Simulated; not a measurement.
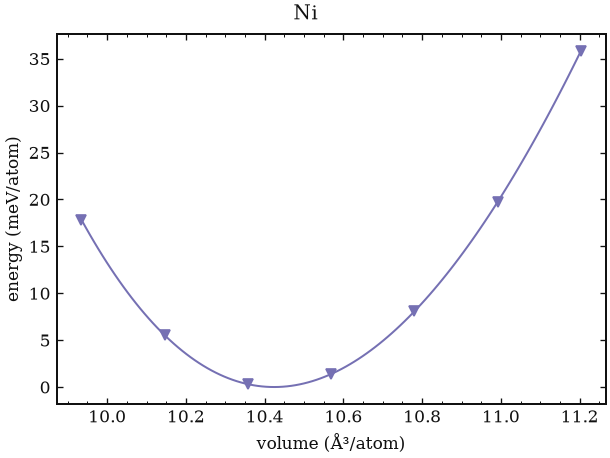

The plot gives the computed energy against volume for Ni, space group P6_3/mmc (No. 194).

Cell as given: a = 2.448 Å, b = 2.448 Å, c = 4.073 Å, α = 90.00°, β = 90.00°, γ = 120.00°; 2 atoms.

Method: plane-wave DFT, collinear spins; energies at scaled volumes of the given cell, shape and fractions fixed, counted from the fit's minimum, third-order Birch-Murnaghan fit. Level: PBEsol, collinear spin.

- k mesh: 12×12×7
- occupations: Fermi–Dirac
- smearing width: 0.05 eV
- potentials: built-in PAW
- wave cutoff: 420 eV
- density cutoff: 1680 eV

This calculation gives: equilibrium volume 10.42 Å³/atom and bulk modulus 227 GPa.

Now the level changes from PBEsol to r2SCAN. The second calculation uses wave cutoff 500.0 eV. What happens?

The equilibrium volume rises from 10.42 to 10.54 Å³/atom (+1.2 %) and the bulk modulus falls from 227 to 214 GPa (−5.7 %).

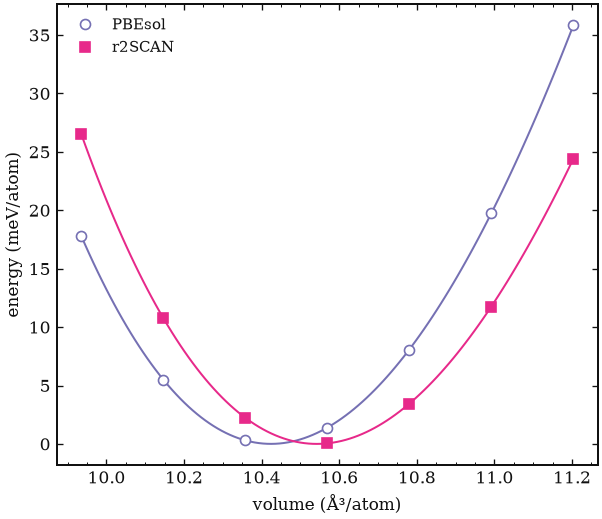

The two results together.

For PBEsol, limits of the calculation: the atomic fractions, and in a volume scan the shape, are frozen while scaling, which makes layered, chain and framework solids too stiff.

For r2SCAN, limits of the calculation: state may lie high; the atomic fractions, and in a volume scan the shape, are frozen while scaling, which makes layered, chain and framework solids too stiff.

V0 and the bulk modulus come from third-order Birch–Murnaghan fits.

Wall times with 2 atoms in the input: PBEsol single point (7 runs), 3.8 to 4.9 s each; r2SCAN single point (7 runs), 13 to 16 s each; PBEsol equation of state, 31 s; r2SCAN equation of state, 1.7 min. They ran on 2 threads of Arm Neoverse V1. This isn't a like-for-like benchmark. The hosts were shared, so the times are rough. The program was a development build.
